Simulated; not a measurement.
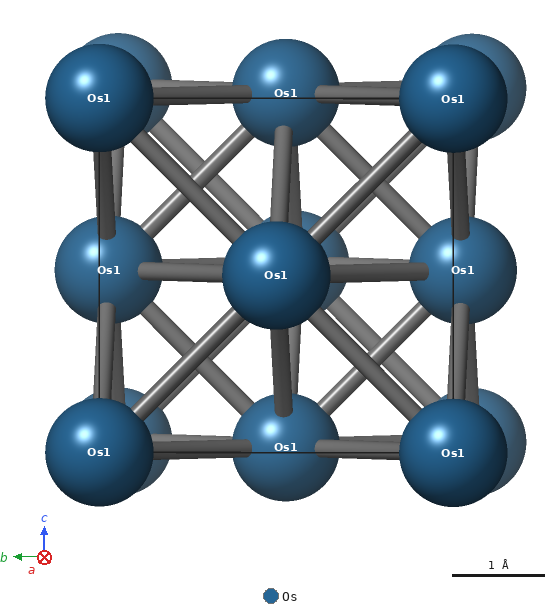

This is a symmetric starting cell of Os. Style: ball-and-stick. Shown: the conventional cell (4 times the calculation's cell), from a free direction. Lengths and directions refer to the drawn axes.

Theory: DFT PBE, scalar-relativistic, plane waves, PAW. Set-up: plane-wave cutoff 420 eV; k-point mesh 16 × 16 × 16; occupations gaussian; smearing width 0.1 eV; no spin polarisation.

Change: The cell is strained by +3.3 % along b and +0.3 % across it (volume +3.9 %), the atoms keeping their fractional coordinates. No relaxation follows. The starting cell wasn't computed here and needn't be at equilibrium, so the pressure needn't be due to the change alone.

The input:
```yaml
crystal:
  lattice:
    - [0.0, 2.0089127, 1.9505627]
    - [1.9505627, 0.0, 1.9505627]
    - [1.9505627, 2.0089127, 0.0]
  atoms:
    - { symbol: Os, position: [0.0, 0.0, 0.0] }
basis:
  ecutwfc: 420
kpoints:
  mp_grid: { grid: [16, 16, 16] }
hamiltonian:
  xc: pbe
scf:
  occupations: { method: gaussian, width: 0.1 }
output:
  forces: true
  stress: true
  eigenvalues: true
```

Launched with:
```bash
dft run input.yaml --threads 1 --pin off --max-ram 1331MiB --backend cpu --events-out ev --progress --plain --runs-dir out
```

Q: What does the calculation give for the changed structure?

A: The pressure is −21.4 GPa (not all of it need come from the change, since the unchanged cell can be under pressure at this level too). The principal stresses (compression positive) are −27.0 GPa along b and −18.6 GPa across it. All forces vanish by symmetry. Some distances before and after: Os–Os 2.751 → 2.759 to 2.800 Å. The space group (tolerance 0.01 Å) goes from Fm-3m (No. 225) to I4/mmm (No. 139).

Drawn alike, the variant:

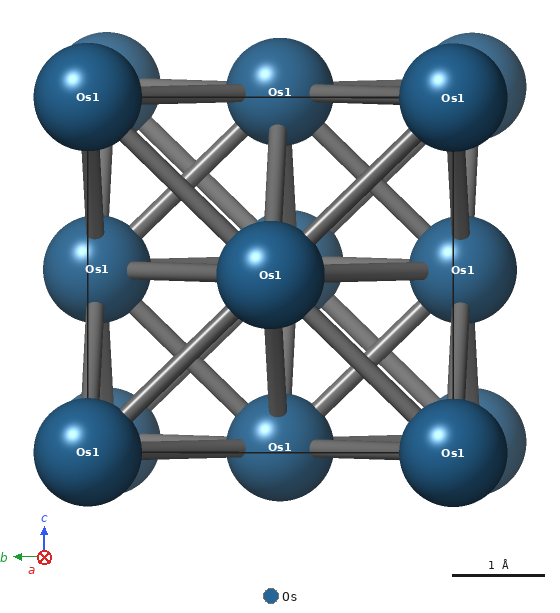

Time and hardware: the PBE single point behind this took 1.7 s (wall time) on one thread (processor not recorded). The program was a development build.
